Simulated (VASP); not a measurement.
# A series of single points on Ir

System: Ir (P6₃/mmc, 2 atoms in the cell).
Method: Kohn-Sham DFT of a periodic cell, PBE, VASP PAW PBE potentials, recommended, no spin polarisation (VASP 6.6.1).

The 7 runs differ only in the geometry, by an even scaling of the cell at fixed fractional positions. The structure derives from a Materials Project entry.

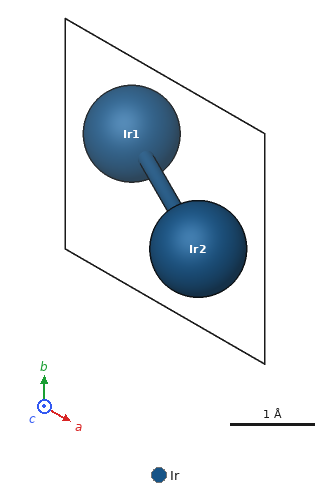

Figure 1. The structure of run 4 (ball-and-stick view of the cell of the calculation, along the c axis; atoms are numbered from 1 in the order of the input).

### INCAR of run 4
```
SYSTEM = Ir
  PREC = Accurate
  ENCUT = 520
  EDIFF = 1E-7
  ISMEAR = -1
  SIGMA = 0.05
  LREAL = .FALSE.
  LASPH = .TRUE.
  NELM = 100
  ALGO = Normal
  ISIF = 2
  LWAVE = .FALSE.
  LCHARG = .FALSE.
  GGA = PE
  NBANDS = 16
```

### KPOINTS of run 4
```
Automatic mesh
0
G
  11 11 6
  0 0 0
```

### POSCAR of run 4
```
Ir
1.0
    2.7513778946      0.0000000000      0.0000000000
   -1.3756889473      2.3827631521      0.0000000000
    0.0000000000      0.0000000000      4.4622900000
Ir
2
Direct
    0.3333333333      0.6666666667      0.2500000000
    0.6666666667      0.3333333333      0.7500000000
```

Command:
```bash
cat potpaw_PBE.64/Ir/POTCAR > POTCAR
mpirun -np 1 vasp_std > vasp.out
```

Run 6 has the same physical settings and fractional positions; its lattice vectors (Å) are:
```
   2.787584    0.000000    0.000000
  -1.393792    2.414119    0.000000
   0.000000    0.000000    4.521011
```

### Results, with one run withheld

```tsv
run	volume per atom (Å³)	free energy per atom, from the lowest run given (meV)	pressure (GPa)
1	13.749	59.55	23.94
2	14.042	24.35	14.65
3	14.335	5.11	6.43
4	14.627	0.00	−0.83
5	14.920	7.35	−7.25
6	15.212	?	?
7	15.505	53.75	−17.87
```

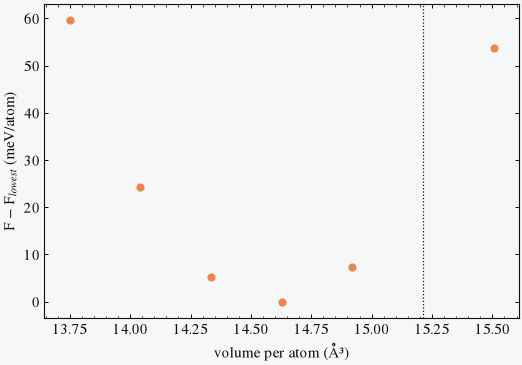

Figure 2. Free energy per atom of the runs given; the dotted line marks run 6.

What should run 6 give?

A cubic polynomial in V^(−2/3) (the Birch–Murnaghan form), fitted to the 6 runs given, misses them by at most 0.01 meV per atom. With x = V^(−2/3) − 0.16809 Å⁻², it reads F = 0.46743 + 1646.2 x + 1.2672e+06 x² + 4.2953e+06 x³ (meV per atom). At run 6 it gives 25.65 meV per atom, and the run itself gives 25.71. The slope of the fit gives a pressure −dF/dV of −12.81 GPa there, and the run prints −12.90 GPa. The two needn't agree exactly: the fit is approximate, and the printed stress carries an error of its own. The fit has its minimum at 14.595 Å³ per atom, where V d²F/dV² gives 344 GPa. Cell shape and fractional positions are held, so this is the stiffness under even scaling; the relaxed bulk modulus wasn't computed.

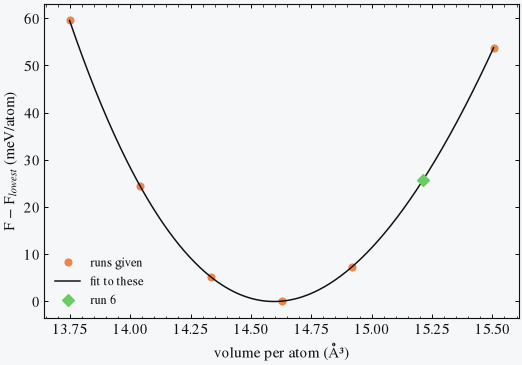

Figure 3. The fit and the withheld run.

### OSZICAR and lines of OUTCAR (run 6)
```
N       E                     dE             d eps       ncg     rms          rms(c)
DAV:   1     0.137546249348E+03    0.13755E+03   -0.83178E+03  2056   0.111E+03
DAV:   2    -0.147718698173E+02   -0.15232E+03   -0.13652E+03  2048   0.300E+02
DAV:   3    -0.185922081512E+02   -0.38203E+01   -0.37455E+01  2784   0.556E+01
DAV:   4    -0.186335308154E+02   -0.41323E-01   -0.41312E-01  2384   0.500E+00
DAV:   5    -0.186346688588E+02   -0.11380E-02   -0.11380E-02  2776   0.868E-01    0.181E+01
DAV:   6    -0.176500851086E+02    0.98458E+00   -0.13529E+00  2528   0.149E+01    0.720E+00
DAV:   7    -0.174958387903E+02    0.15425E+00   -0.36133E-01  2728   0.723E+00    0.217E+00
DAV:   8    -0.174891587561E+02    0.66800E-02   -0.49799E-03  2288   0.608E-01    0.129E+00
DAV:   9    -0.174846700725E+02    0.44887E-02   -0.46943E-03  2584   0.847E-01    0.274E-02
DAV:  10    -0.174846792447E+02   -0.91723E-05   -0.30735E-05  3112   0.459E-02    0.981E-03
DAV:  11    -0.174846842897E+02   -0.50449E-05   -0.18935E-06  2568   0.113E-02    0.206E-03
DAV:  12    -0.174846846586E+02   -0.36895E-06   -0.10833E-07  2312   0.344E-03    0.842E-04
DAV:  13    -0.174846845411E+02    0.11756E-06   -0.27381E-08  1504   0.196E-03    0.405E-04
DAV:  14    -0.174846845854E+02   -0.44297E-07   -0.73063E-09  1328   0.105E-03
   1 F= -.17484685E+02 E0= -.17470814E+02  d E =-.277404E-01
[... from OUTCAR:]
  free energy    TOTEN  =       -17.48468459 eV
  energy without entropy =      -17.45694423  energy(sigma->0) =      -17.47081441
 E-fermi :   9.2760     XC(G=0): -13.5592     alpha+bet :-14.6021
  free  energy   TOTEN  =       -17.4846845854 eV
  energy  without entropy=      -17.4569442326  energy(sigma->0) =      -17.47081441
```

Notes: Spin–orbit coupling is left out, which matters for Ir.

Wall-clock times with 2 atoms in the input: PBE single point, 19 s; PBE equation of state (6 runs), 17 to 22 s each. They ran on one MPI rank of Intel Xeon Platinum 8488C (Sapphire Rapids). The times give a sense of scale, and aren't a controlled comparison. The hosts were shared with other jobs.
